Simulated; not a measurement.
System: Al, space group P6_3/mmc (No. 194).

Starting cell:
```yaml
crystal:
  lattice:
    - [2.81246, 0.00000, 0.00000]
    - [-1.40623, 2.43566, 0.00000]
    - [0.00000, 0.00000, 4.86685]
  atoms:
    - { symbol: Al, position: [0.33333, 0.66667, 0.25000] }
    - { symbol: Al, position: [0.66667, 0.33333, 0.75000] }
```

Calculation: plane-wave DFT, no spin polarisation; energies at scaled volumes of the given cell, shape and fractions fixed, counted from the fit's minimum, third-order Birch-Murnaghan fit. Level: r2SCAN.

k mesh 11×11×6; occupations Fermi–Dirac; smearing width 0.05 eV; potentials built-in PAW; wave cutoff 500 eV; density cutoff 2000 eV.

Predict the energy against volume. The volume takes the values 15.67, 16.00, 16.34, 16.67, 17.00, 17.34, 17.67 Å³/atom.

A third-order Birch–Murnaghan fit gives V0 = 16.10 Å³/atom, B0 = 88.4 GPa and B′ = 4.3. The energy is 3.39 meV/atom at volume 15.67 Å³/atom and 35.59 meV/atom at 17.67 Å³/atom; the lowest computed point is at volume 16.00 Å³/atom (0.18 meV/atom), in a single well.

```json
{"volume (Å³/atom)": "15.67", "energy (meV/atom)": "3.39"}
{"volume (Å³/atom)": "16.00", "energy (meV/atom)": "0.18"}
{"volume (Å³/atom)": "16.34", "energy (meV/atom)": "0.90"}
{"volume (Å³/atom)": "16.67", "energy (meV/atom)": "5.15"}
{"volume (Å³/atom)": "17.00", "energy (meV/atom)": "12.57"}
{"volume (Å³/atom)": "17.34", "energy (meV/atom)": "22.82"}
{"volume (Å³/atom)": "17.67", "energy (meV/atom)": "35.59"}
```

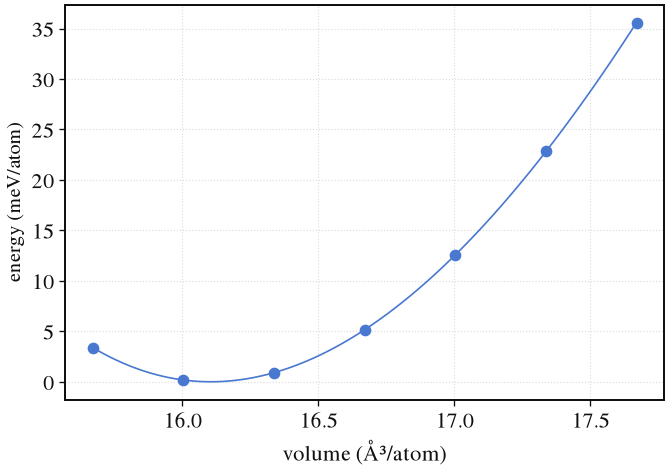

Limits of the calculation: the atomic fractions, and in a volume scan the shape, are frozen while scaling, which makes layered, chain and framework solids too stiff.

A run of the r2SCAN equation of state behind this (2 atoms in its input) took 18 s of wall time on one thread of Intel Xeon at 2.3 GHz. The host was shared, and the program was a development build.
